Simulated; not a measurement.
## Geometry relaxation of Si₆C₆F (part 1 of 3)

Si₆C₆F (slab, 26 atoms in the cell), computed with DFT PBE+D3(BJ), scalar-relativistic, plane waves, PAW, no spin polarisation.

The structure derives from an entry of the Crystallography Open Database. The input holds or restrains some coordinates. Forces given for the steps count only the free coordinates. It belongs to a series of runs on one base structure; here: F2 put at a top Si site.

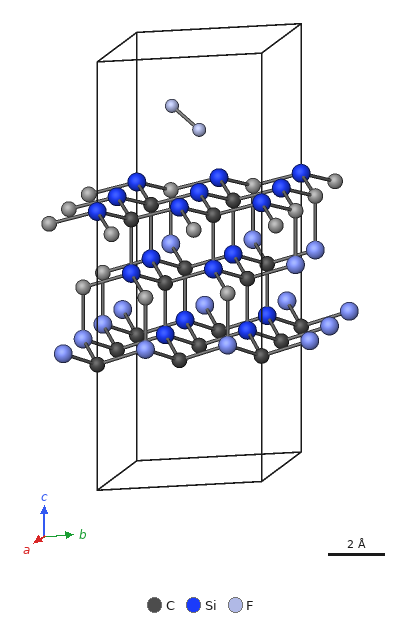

Figure 1. The starting structure (ball-and-stick view of the cell of the calculation, with the vacuum cut short, seen slightly off an axis; neighbours outside the cell are drawn fainter). An atom can appear more than once, as a periodic image. Near neighbours in the periodic cell (some may lie outside the picture): C has 3 Si at 1.88 Å; Si has 4 C at 1.87 to 1.96 Å; C has 4 Si at 1.85 to 1.96 Å; Si has 3 C at 1.85 Å; F has 1 F at 1.42 Å.

## Results in brief

- outcome: converged under the restraints of the input
- electrons treated: 110
- free energy: −12257.6148 eV
- work function, top face: 5.07 eV
- work function, bottom face: 6.71 eV
- Fermi energy: −0.663 eV
- gap on the k-point mesh: none (metallic)
- final volume: 831.95 Å³
- work function (upper face): 5.07 eV
- largest force (length of the vector) at the end, held atoms and coordinates included: 3.554 eV/Å
- hardware: 4 threads of Intel Xeon (Granite Rapids), 32 GiB of memory available, shared host
- wall time: 8.6 min (CPU time 34 min)
- peak memory: 2.5 GiB

## Notes

Warnings of the run: the exchange-correlation potential is rough where the density is thin.

## Input file
```yaml
crystal:
  lattice:
    - [6.1499993395, 0.0, 0.0]
    - [-3.0749996698, 5.3260556613, 0.0]
    - [0.0, 0.0, 25.3991351126]
  atoms:
    - { symbol: C, position: [0.5, 0.0, 0.3346570646] }
    - { symbol: C, position: [0.5, 0.5, 0.3346570646] }
    - { symbol: C, position: [0.0, 0.0, 0.3346570646] }
    - { symbol: C, position: [0.0, 0.5, 0.3346570646] }
    - { symbol: Si, position: [0.1666666667, 0.8333333333, 0.3593697832] }
    - { symbol: Si, position: [0.1666666667, 0.3333333333, 0.3593697832] }
    - { symbol: Si, position: [0.6666666667, 0.8333333333, 0.3593697832] }
    - { symbol: Si, position: [0.6666666667, 0.3333333333, 0.3593697832] }
    - { symbol: C, position: [0.6666666667, 0.8333333333, 0.4335079391] }
    - { symbol: C, position: [0.6666666667, 0.3333333333, 0.4335079391] }
    - { symbol: C, position: [0.1666666667, 0.8333333333, 0.4335079391] }
    - { symbol: C, position: [0.1666666667, 0.3333333333, 0.4335079391] }
    - { symbol: Si, position: [0.3333333333, 0.6666666667, 0.4564209673] }
    - { symbol: Si, position: [0.3333333333, 0.1666666667, 0.4564209673] }
    - { symbol: Si, position: [0.8333333333, 0.6666666667, 0.4564209673] }
    - { symbol: Si, position: [0.8333333333, 0.1666666667, 0.4564209673] }
    - { symbol: C, position: [0.8333333333, 0.6666666667, 0.5337570239] }
    - { symbol: C, position: [0.8333333333, 0.1666666667, 0.5337570239] }
    - { symbol: C, position: [0.3333333333, 0.6666666667, 0.5337570239] }
    - { symbol: C, position: [0.3333333333, 0.1666666667, 0.5337570239] }
    - { symbol: Si, position: [0.5, 0.5, 0.5543682062] }
    - { symbol: Si, position: [0.5, 0.0, 0.5543682062] }
    - { symbol: Si, position: [0.0, 0.5, 0.5543682062] }
    - { symbol: Si, position: [0.0, 0.0, 0.5543682062] }
    - { symbol: F, position: [0.5, 0.5, 0.6441350424] }
    - { symbol: F, position: [0.3223808372, 0.2911439327, 0.6736636069] }
basis:
  ecutwfc: 420
kpoints:
  mp_grid: { grid: [6, 6, 1] }
hamiltonian:
  xc: pbe
  dispersion: d3bj
scf:
  occupations: { method: gaussian, width: 0.05 }
output:
  forces: true
  eigenvalues: true
  write_density: true
  write_potential: true
  elf: true
  volumetric_format: npy
relax:
  adjacent_minimum: "off"
  f_tol: 0.03
  max_steps: 70
  constraints: [{ sites: [0, 1, 2, 3, 4, 5, 6, 7, 8, 9, 10, 11] }]
efield:
  axis: 3
  dipole_correction: true
  ramp_width: 0.04
```

Launched with:
```bash
dft run input.yaml --threads 4 --pin off --max-ram 10240MiB --backend cpu --events-out ev --progress --plain --runs-dir out
```

## The program's output
```
Engine: dft, x86_64-unknown-linux-gnu
Pseudopotentials: kind: paw
Pseudopotential: C, paw, valence charge 4, recommended cutoff 420 eV (normal), C.paw
Pseudopotential: Si, paw, valence charge 4, recommended cutoff 420 eV (normal), Si.paw
Pseudopotential: F, paw, valence charge 7, recommended cutoff 420 eV (normal), F.paw
Functional definition: PBE
  parameter kappa = 0.804
  parameter beta = 0.06672455060314922
  exchange = pbe_x(kappa = kappa, mu = beta*pi^2/3)
  correlation = pbe_c(beta = beta)
Crystal: 26 atoms, lattice volume = 831.955 Å³
Basis set: ecut = 420 eV, 16291 PW (Γ), exchange–correlation on 90×90×360 points (8 copies of the dense FFT grid, shifted against one another)
Bands: 81, of which v1, the nominal top of the filled ones, is band 55 counted from 1 (54 counted from 0)
Symmetry: 1 space group operations
Space group: P1 (ITA 1), of the structure as read, at distance tolerance 9.4e-5 Å
k-points: 20 of 36 (time reversal used)
Non-local potential: C, projectors of the file, l = 0: 2, l = 1: 2, l = 2: 1
Non-local potential: Si, projectors of the file, l = 0: 2, l = 1: 2, l = 2: 2
Non-local potential: F, projectors of the file, l = 0: 2, l = 1: 2, l = 2: 1
PAW form: soft (Blöchl's): semilocal exchange-correlation on the pseudo side does not see the compensation charge
PAW one-centre angular grid: C, 110 points (default); XC on 64 Gauss nodes
PAW one-centre angular grid: Si, 110 points (default); XC on 64 Gauss nodes
PAW one-centre angular grid: F, 110 points (default); XC on 64 Gauss nodes
Initial density: superposition of atomic densities (neutral atoms: chi_scale 0, normalization atom), corrected by the library's trained network
Initial wavefunctions: pseudopotential atomic-orbital guess
Functional: x = pbe(κ = 0.804, μ = 0.2195149727645171), c = pbe(β = 0.06672455060314922)
SCF iter   1: F=—  HF=-12247.758307 eV  |F-HF|=—  |Δ(HF+E_count)|=         —  Δρ=2.26e-2  dr2=1.91e1  ethr=1.77e-3  p=0.335 e·Å  D=7.29e-2 V/Å  ΔV_dip=-1.85 eV  dr2_dipole=8.91e0  V_vac-E_F(+/−)=5.57/7.43 eV  ⟨swp⟩=8.0  Hψ=9425  notcnv=0  defer=216
efield: sawtooth ramp at fractional position 0.9842 (placed from the atoms, in the widest stretch of the axis that holds none; the zero of the levels goes with the place), width 0.0400; the density the first Hamiltonian is built on has a dipole p = 0.335 e·Å; the dipole correction subtracts the counter field D = 7.29e-2 V/Å, which shifts the + side's vacuum level by -1.85 eV against the − side's; the planar-averaged density in the ramp window peaks in size at 2.2e-5 e/Å³
preconditioner: auto → LDOS  [metal: Δε(μ)=0.037 eV  Ē_g=10.639 eV  σ=0.050 eV  W_gap=0.39  n_scr=92 (ndim 8)  ℏωp=13.3 eV  f_vac=0.597  D(μ)=15.06/eV (n_scr^D=80)  β→1.0]
SCF iter   2: F=—  HF=-12247.959843 eV  |F-HF|=—  |Δ(HF+E_count)|=   2.02e-1  Δρ=2.36e-2  dr2=5.00e1  ethr=1.77e-3  p=0.120 e·Å  D=2.61e-2 V/Å  ΔV_dip=-0.66 eV  dr2_dipole=2.10e1  V_vac-E_F(+/−)=5.92/6.58 eV  ⟨swp⟩=2.4  Hψ=2141  notcnv=0  defer=362  recentre
SCF iter   3: F=—  HF=-12247.504765 eV  |F-HF|=—  |Δ(HF+E_count)|=   4.55e-1  Δρ=3.98e-3  dr2=1.01e0  ethr=1.77e-3  p=0.240 e·Å  D=5.22e-2 V/Å  ΔV_dip=-1.32 eV  dr2_dipole=3.83e-1  V_vac-E_F(+/−)=5.66/6.99 eV  ⟨swp⟩=2.9  Hψ=2077  notcnv=0  defer=362
SCF iter   4: F=—  HF=-12247.512564 eV  |F-HF|=—  |Δ(HF+E_count)|=   7.80e-3  Δρ=1.95e-3  dr2=4.94e-2  ethr=9.18e-4  p=0.206 e·Å  D=4.49e-2 V/Å  ΔV_dip=-1.14 eV  dr2_dipole=1.60e-3  V_vac-E_F(+/−)=5.64/6.78 eV  ⟨swp⟩=1.1  Hψ=1882  notcnv=0  defer=304
SCF iter   5: F=—  HF=-12247.525256 eV  |F-HF|=—  |Δ(HF+E_count)|=   1.27e-2  Δρ=1.43e-3  dr2=1.36e-1  ethr=4.49e-5  p=0.189 e·Å  D=4.11e-2 V/Å  ΔV_dip=-1.04 eV  dr2_dipole=6.12e-2  V_vac-E_F(+/−)=5.60/6.65 eV  ⟨swp⟩=2.1  Hψ=2120  notcnv=0  defer=366
SCF iter   6: F=—  HF=-12247.524689 eV  |F-HF|=—  |Δ(HF+E_count)|=   5.66e-4  Δρ=4.77e-4  dr2=2.09e-3  ethr=4.49e-5  p=0.183 e·Å  D=3.97e-2 V/Å  ΔV_dip=-1.01 eV  dr2_dipole=2.34e-4  V_vac-E_F(+/−)=5.62/6.63 eV  ⟨swp⟩=1.0  Hψ=1250  notcnv=0  defer=366
SCF iter   7: F=—  HF=-12247.525692 eV  |F-HF|=—  |Δ(HF+E_count)|=   1.00e-3  Δρ=2.88e-4  dr2=4.83e-4  ethr=1.90e-6  p=0.181 e·Å  D=3.94e-2 V/Å  ΔV_dip=-1.00 eV  dr2_dipole=2.78e-6  V_vac-E_F(+/−)=5.62/6.62 eV  ⟨swp⟩=2.0  Hψ=1791  notcnv=0  defer=366
SCF iter   8: F=—  HF=-12247.526277 eV  |F-HF|=—  |Δ(HF+E_count)|=   5.85e-4  Δρ=1.45e-4  dr2=1.34e-4  ethr=4.39e-7  p=0.181 e·Å  D=3.93e-2 V/Å  ΔV_dip=-1.00 eV  dr2_dipole=1.71e-6  V_vac-E_F(+/−)=5.62/6.62 eV  ⟨swp⟩=2.0  Hψ=2199  notcnv=0  defer=366
SCF iter   9: F=—  HF=-12247.526593 eV  |F-HF|=—  |Δ(HF+E_count)|=   3.15e-4  Δρ=6.18e-5  dr2=3.50e-5  ethr=1.22e-7  p=0.180 e·Å  D=3.92e-2 V/Å  ΔV_dip=-1.00 eV  dr2_dipole=1.55e-6  V_vac-E_F(+/−)=5.62/6.62 eV  ⟨swp⟩=2.0  Hψ=2036  notcnv=0  defer=366
SCF iter  10: F=-12247.526644 eV  HF=-12247.526639 eV  |F-HF|=5.43e-6  |Δ(HF+E_count)|=   4.58e-5  Δρ=1.96e-5  dr2=3.75e-6  ethr=2.05e-8  p=0.180 e·Å  D=3.92e-2 V/Å  ΔV_dip=-1.00 eV  dr2_dipole=1.74e-8  V_vac-E_F(+/−)=5.62/6.62 eV  ⟨swp⟩=33.2  Hψ=20457  notcnv=0
SCF 1 converged in 10 iterations: F = -12247.526644 eV  dr2 = 3.75e-6
  greatest PAW one-centre occupation: 0.942 electrons in one spin orbital (limit 2), on the F atom at site 24 (counted from 0), in its partial waves of l = 0
relax step   1: F+E_penalty+E_count = -12247.52664403 eV  Δ(F+E_penalty+E_count) = +0.000e0 eV  max|allowed force component| = 5.923e0 eV/Å  Δτ_max = 0.0000 Å  (10 SCF iters, dr2 threshold 2.25e-5 eV, accepted)
Initial density: handed on by an earlier stage of this run
Initial wavefunctions: those handed on with the density
SCF iter   1: F=—  HF=-12250.180377 eV  |F-HF|=—  |Δ(HF+E_count)|=         —  Δρ=3.42e-2  dr2=2.14e1  ethr=3.10e-3  p=0.180 e·Å  D=3.92e-2 V/Å  ΔV_dip=-1.00 eV  dr2_dipole=7.36e0  V_vac-E_F(+/−)=5.70/6.70 eV  ⟨swp⟩=3.9  Hψ=3720  notcnv=0  defer=295
efield: sawtooth ramp at fractional position 0.9842 (handed on by an earlier solve), width 0.0400; the density the first Hamiltonian is built on has a dipole p = 0.180 e·Å; the dipole correction subtracts the counter field D = 3.92e-2 V/Å, which shifts the + side's vacuum level by -1.00 eV against the − side's; the planar-averaged density in the ramp window peaks in size at 3.5e-7 e/Å³
preconditioner: auto → LDOS  [metal: Δε(μ)=0.011 eV  Ē_g=10.665 eV  σ=0.050 eV  W_gap=0.12  n_scr=92 (ndim 8)  ℏωp=13.3 eV  f_vac=0.599  D(μ)=21.08/eV (n_scr^D=136)  β→1.0]
SCF iter   2: F=—  HF=-12257.837480 eV  |F-HF|=—  |Δ(HF+E_count)|=    7.66e0  Δρ=1.28e-1  dr2=3.58e2  ethr=3.10e-3  p=-0.374 e·Å  D=-8.14e-2 V/Å  ΔV_dip=2.07 eV  dr2_dipole=1.07e2  V_vac-E_F(+/−)=8.24/6.17 eV  ⟨swp⟩=4.7  Hψ=3297  notcnv=0  defer=380  recentre
SCF iter   3: F=—  HF=-12249.631121 eV  |F-HF|=—  |Δ(HF+E_count)|=    8.21e0  Δρ=2.82e-2  dr2=1.55e1  ethr=3.10e-3  p=0.144 e·Å  D=3.14e-2 V/Å  ΔV_dip=-0.80 eV  dr2_dipole=5.10e0  V_vac-E_F(+/−)=5.90/6.70 eV  ⟨swp⟩=3.0  Hψ=3204  notcnv=0  defer=377
SCF iter   4: F=—  HF=-12248.785176 eV  |F-HF|=—  |Δ(HF+E_count)|=   8.46e-1  Δρ=1.20e-2  dr2=6.29e-1  ethr=3.10e-3  p=0.025 e·Å  D=5.53e-3 V/Å  ΔV_dip=-0.14 eV  dr2_dipole=9.80e-2  V_vac-E_F(+/−)=6.51/6.65 eV  ⟨swp⟩=2.0  Hψ=1913  notcnv=0  defer=382
SCF iter   5: F=—  HF=-12248.787856 eV  |F-HF|=—  |Δ(HF+E_count)|=   2.68e-3  Δρ=1.13e-2  dr2=3.56e0  ethr=5.72e-4  p=0.023 e·Å  D=5.01e-3 V/Å  ΔV_dip=-0.13 eV  dr2_dipole=1.38e0  V_vac-E_F(+/−)=6.54/6.67 eV  ⟨swp⟩=2.0  Hψ=1481  notcnv=0  defer=396  recentre
SCF iter   6: F=—  HF=-12248.788475 eV  |F-HF|=—  |Δ(HF+E_count)|=   6.18e-4  Δρ=1.57e-2  dr2=6.52e0  ethr=5.72e-4  p=-0.058 e·Å  D=-1.25e-2 V/Å  ΔV_dip=0.32 eV  dr2_dipole=2.80e0  V_vac-E_F(+/−)=6.92/6.60 eV  ⟨swp⟩=2.0  Hψ=1685  notcnv=0  defer=396
SCF iter   7: F=—  HF=-12248.828039 eV  |F-HF|=—  |Δ(HF+E_count)|=   3.96e-2  Δρ=1.79e-2  dr2=6.66e0  ethr=5.72e-4  p=-0.068 e·Å  D=-1.48e-2 V/Å  ΔV_dip=0.37 eV  dr2_dipole=2.62e0  V_vac-E_F(+/−)=6.99/6.61 eV  ⟨swp⟩=1.1  Hψ=1883  notcnv=0  defer=397
SCF iter   8: F=—  HF=-12248.738351 eV  |F-HF|=—  |Δ(HF+E_count)|=   8.97e-2  Δρ=3.30e-3  dr2=9.76e-2  ethr=5.72e-4  p=-0.039 e·Å  D=-8.58e-3 V/Å  ΔV_dip=0.22 eV  dr2_dipole=2.21e-2  V_vac-E_F(+/−)=6.87/6.65 eV  ⟨swp⟩=1.9  Hψ=1269  notcnv=0  defer=397
SCF iter   9: F=—  HF=-12248.736217 eV  |F-HF|=—  |Δ(HF+E_count)|=   2.13e-3  Δρ=3.83e-3  dr2=4.08e-1  ethr=8.88e-5  p=-0.035 e·Å  D=-7.67e-3 V/Å  ΔV_dip=0.19 eV  dr2_dipole=1.74e-1  V_vac-E_F(+/−)=6.85/6.66 eV  ⟨swp⟩=1.1  Hψ=1881  notcnv=0  defer=397
SCF iter  10: F=—  HF=-12248.732400 eV  |F-HF|=—  |Δ(HF+E_count)|=   3.82e-3  Δρ=1.59e-3  dr2=6.34e-2  ethr=8.88e-5  p=-0.045 e·Å  D=-9.87e-3 V/Å  ΔV_dip=0.25 eV  dr2_dipole=2.62e-2  V_vac-E_F(+/−)=6.90/6.65 eV  ⟨swp⟩=1.1  Hψ=1224  notcnv=0  defer=397
SCF iter  11: F=—  HF=-12248.732211 eV  |F-HF|=—  |Δ(HF+E_count)|=   1.89e-4  Δρ=1.36e-4  dr2=3.70e-4  ethr=5.76e-5  p=-0.048 e·Å  D=-1.05e-2 V/Å  ΔV_dip=0.27 eV  dr2_dipole=7.86e-5  V_vac-E_F(+/−)=6.91/6.65 eV  ⟨swp⟩=1.1  Hψ=1225  notcnv=0  defer=397
SCF iter  12: F=—  HF=-12248.732194 eV  |F-HF|=—  |Δ(HF+E_count)|=   1.73e-5  Δρ=4.64e-4  dr2=3.78e-3  ethr=3.36e-7  p=-0.049 e·Å  D=-1.06e-2 V/Å  ΔV_dip=0.27 eV  dr2_dipole=1.30e-3  V_vac-E_F(+/−)=6.92/6.65 eV  ⟨swp⟩=2.0  Hψ=2123  notcnv=0  defer=397
SCF iter  13: F=—  HF=-12248.732245 eV  |F-HF|=—  |Δ(HF+E_count)|=   5.10e-5  Δρ=1.65e-4  dr2=4.98e-4  ethr=3.36e-7  p=-0.049 e·Å  D=-1.07e-2 V/Å  ΔV_dip=0.27 eV  dr2_dipole=1.78e-4  V_vac-E_F(+/−)=6.92/6.65 eV  ⟨swp⟩=1.4  Hψ=1293  notcnv=0  defer=397
SCF iter  14: F=-12248.732248 eV  HF=-12248.732247 eV  |F-HF|=1.08e-6  |Δ(HF+E_count)|=   2.16e-6  Δρ=1.27e-5  dr2=1.18e-6  ethr=9.09e-8  p=-0.049 e·Å  D=-1.07e-2 V/Å  ΔV_dip=0.27 eV  dr2_dipole=7.84e-12  V_vac-E_F(+/−)=6.92/6.65 eV  ⟨swp⟩=27.6  Hψ=20127  notcnv=0
SCF 2 converged in 14 iterations: F = -12248.732248 eV  dr2 = 1.18e-6
  greatest PAW one-centre occupation: 0.941 electrons in one spin orbital (limit 2), on the F atom at site 24 (counted from 0), in its partial waves of l = 0
relax step   2: F+E_penalty+E_count = -12248.73224776 eV  Δ(F+E_penalty+E_count) = -1.206e0 eV  max|allowed force component| = 5.588e0 eV/Å  Δτ_max = 0.1903 Å  (14 SCF iters, dr2 threshold 1.00e-4 eV, accepted)
[... from here on the SCF iterations and repeated set-up lines of each step are left out, up to the last step ...]
SCF 3 converged in 21 iterations: F = -12249.908200 eV  dr2 = 7.80e-5
relax step   3: F+E_penalty+E_count = -12249.90819950 eV  Δ(F+E_penalty+E_count) = -1.176e0 eV  max|allowed force component| = 5.386e0 eV/Å  Δτ_max = 0.1950 Å  (21 SCF iters, dr2 threshold 1.00e-4 eV, accepted)
SCF 4 converged in 18 iterations: F = -12251.153864 eV  dr2 = 2.96e-5
relax step   4: F+E_penalty+E_count = -12251.15386440 eV  Δ(F+E_penalty+E_count) = -1.246e0 eV  max|allowed force component| = 3.877e0 eV/Å  Δτ_max = 0.1947 Å  (18 SCF iters, dr2 threshold 1.00e-4 eV, accepted)
SCF 5 converged in 15 iterations: F = -12251.405907 eV  dr2 = 4.81e-5
relax step   5: F+E_penalty+E_count = -12251.40590660 eV  Δ(F+E_penalty+E_count) = -2.520e-1 eV  max|allowed force component| = 6.628e0 eV/Å  Δτ_max = 0.1950 Å  (15 SCF iters, dr2 threshold 1.00e-4 eV, accepted)
SCF 6 converged in 12 iterations: F = -12252.023285 eV  dr2 = 3.06e-5
relax step   6: F+E_penalty+E_count = -12252.02328462 eV  Δ(F+E_penalty+E_count) = -6.174e-1 eV  max|allowed force component| = 8.541e-1 eV/Å  Δτ_max = 0.1947 Å  (12 SCF iters, dr2 threshold 1.00e-4 eV, accepted)
SCF 7 converged in 11 iterations: F = -12252.329443 eV  dr2 = 2.61e-5
relax step   7: F+E_penalty+E_count = -12252.32944335 eV  Δ(F+E_penalty+E_count) = -3.062e-1 eV  max|allowed force component| = 1.001e0 eV/Å  Δτ_max = 0.1925 Å  (11 SCF iters, dr2 threshold 4.56e-5 eV, accepted)
SCF 8 converged in 11 iterations: F = -12252.685820 eV  dr2 = 5.92e-5
relax step   8: F+E_penalty+E_count = -12252.68581965 eV  Δ(F+E_penalty+E_count) = -3.564e-1 eV  max|allowed force component| = 1.485e0 eV/Å  Δτ_max = 0.1951 Å  (11 SCF iters, dr2 threshold 6.26e-5 eV, accepted)
SCF 9 converged in 6 iterations: F = -12253.132583 eV  dr2 = 9.09e-5
relax step   9: F+E_penalty+E_count = -12253.13258330 eV  Δ(F+E_penalty+E_count) = -4.468e-1 eV  max|allowed force component| = 1.995e0 eV/Å  Δτ_max = 0.1953 Å  (6 SCF iters, dr2 threshold 1.00e-4 eV, accepted)
SCF 10 converged in 7 iterations: F = -12253.682895 eV  dr2 = 3.36e-5
```
